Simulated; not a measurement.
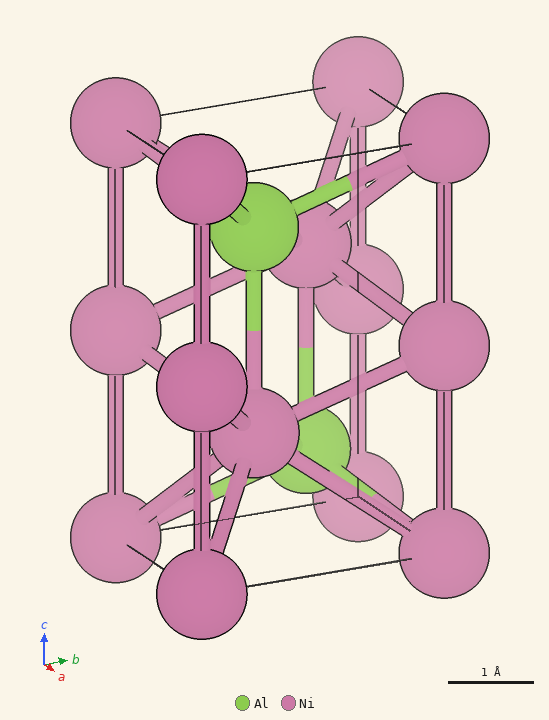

Ball-and-stick representation of a periodic structure, projected slightly off an axis. The edges of the conventional unit cell are marked. Cell: a = 4.02 Å, b = 4.02 Å, c = 4.97 Å, α = 90.00°, β = 90.00°, γ = 120.00°.

The model was built from a structure listed in the Materials Project. Earlier steps of the study may have refined or changed the cell and positions. It was run through an electronic-structure code as a DFT input.

Characterise what is shown.

Answer. The formula is AlNi2. Space group P-3m1 (No. 164), lattice primitive hexagonal. Counting shared atoms by their share gives 2 Al, 4 Ni, or 6 atoms. By contacts within bonding range, the coordination numbers are Al 8 and Ni 8 to 14 (mean 11.0).

Results below were computed with an electronic-structure code, DFT PBEsol, scalar-relativistic, plane waves, PAW; the settings were plane-wave cutoff 420 eV, k-points on a 12×12×8 grid, Gaussian smearing of 0.1 eV, no spin polarisation (a spin-restricted run, not always the ground state).

What is the electronic character?

Answer. No gap: in this calculation bands cross the Fermi level.

What net charge does each kind of atom have (Bader)?

Answer. Al +1.76 e; Ni -1.15 to -0.26 e.

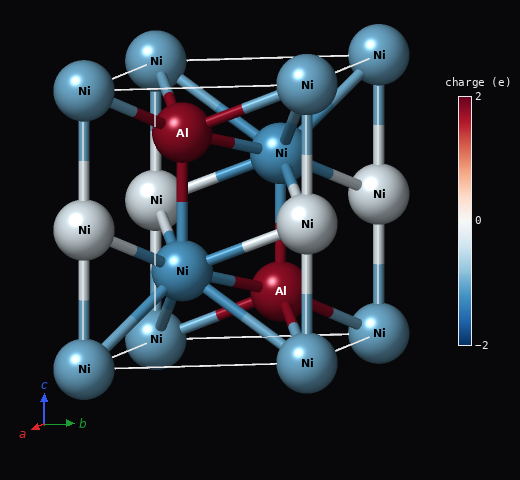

The atoms coloured by those charges. The run's cell of 6 atoms is drawn.

Are forces and stress small enough to call this relaxed?

Answer. No. The largest force is 0.04 eV/Å, on Al. The pressure is -6.6 GPa, so the cell would contract.

Run time: the PBEsol single point behind this (6 atoms in its input) took 3.4 min of wall time on one thread of AMD EPYC (Zen 3), with a peak memory of 1 GiB. Command: `dft run input.yaml --threads 1 --pin off --max-ram 2560MiB --backend cpu --events-out ev --progress --plain --runs-dir out`. The host was shared, so the time is rough. The program was a development build.
